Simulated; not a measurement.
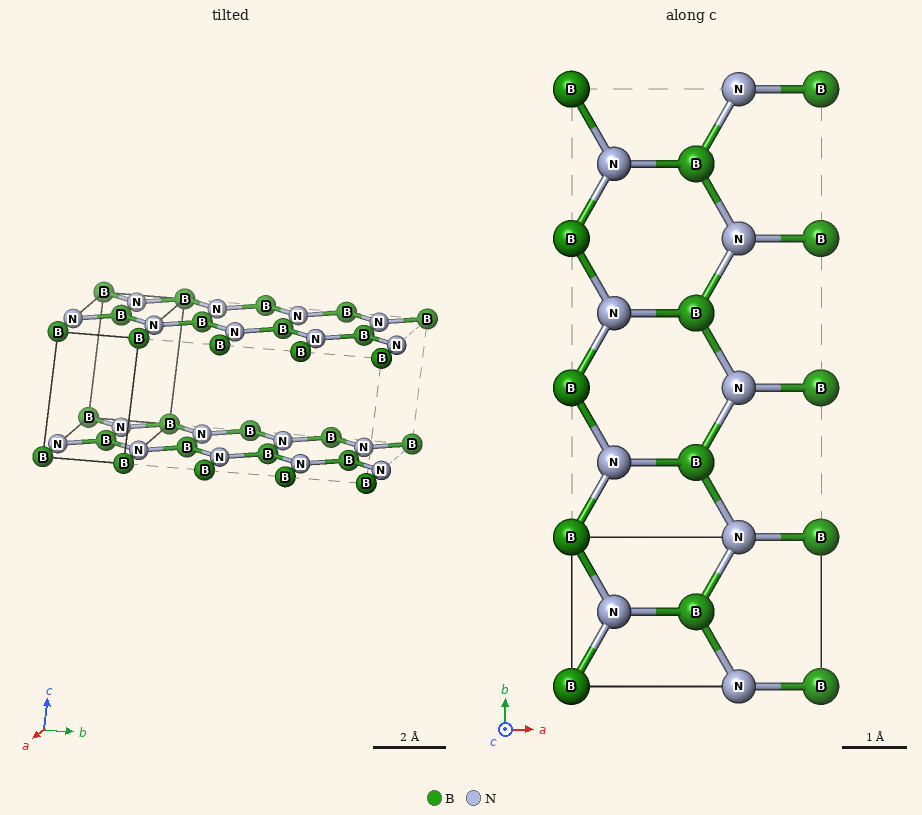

Ball-and-stick representation of a periodic structure, projected slightly off an axis and along the c axis. The solid frame is a single conventional unit cell within a 1×4×1 block. Cell: a = 4.331 Å, b = 2.370 Å, c = 3.559 Å, α = 90.00°, β = 113.93°, γ = 90.00°.

Describe the arrangement of the atoms.

- The solid is BN.
- The symmetry is that of Cm (No. 8), on a base-centred monoclinic lattice.
- The cell holds 4 atoms (2 B, 2 N), Z = 2.
- The B atoms are each bonded to three N in a trigonal planar arrangement at about 1.4 Å. The coordination shell of N holds three B in a trigonal planar arrangement at about 1.4 Å.
- The contacts within bonding distance build BN layers parallel to (001).

Origin of the cell: a structure listed in the Materials Project. Earlier steps of the study may have refined or changed the cell and positions. An electronic-structure calculation with the program was run on it.

The run behind this (2 atoms in its input) needed 23 s of wall time on 4 threads of AMD EPYC 9R45 (Zen 5), with a peak memory of 0.43 GiB. The host was shared, so the time is rough. The program was a development build.
